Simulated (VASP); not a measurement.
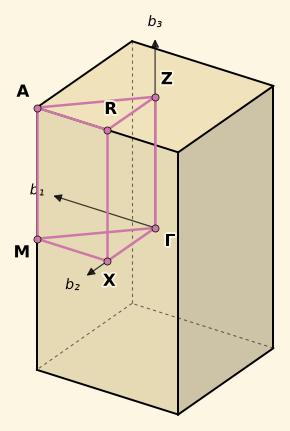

For TaO2, a cell listed in the Materials Project, as set up for an electronic-structure calculation: the figure shows the first Brillouin zone with its special points and a band path. Symmetry computed with spglib at a tolerance of 0.002 Å; standard conventional cell.

Labels and path follow the convention of Hinuma et al. (2017), as computed by seekpath; the arrows show the directions of the reciprocal primitive vectors b₁, b₂, b₃.

Q: Which Bravais lattice has this zone?

A: A primitive tetragonal lattice (tP; extended symbol tP1). The zone is a parallelepiped in its combinatorial type: 6 faces (6 with 4 edges), 12 edges, 8 vertices.

Q: Write the standard path through the labelled points.

A: Γ–X–M–Γ–Z–R–A–Z | X–R | M–A

The PBE single point behind this (6 atoms in its input) took 54 s (wall time) on one MPI rank of Intel Xeon Platinum 8559C (Emerald Rapids). The command was `mpirun -np 1 vasp_std > vasp.out`. The host was shared, so the time is rough.
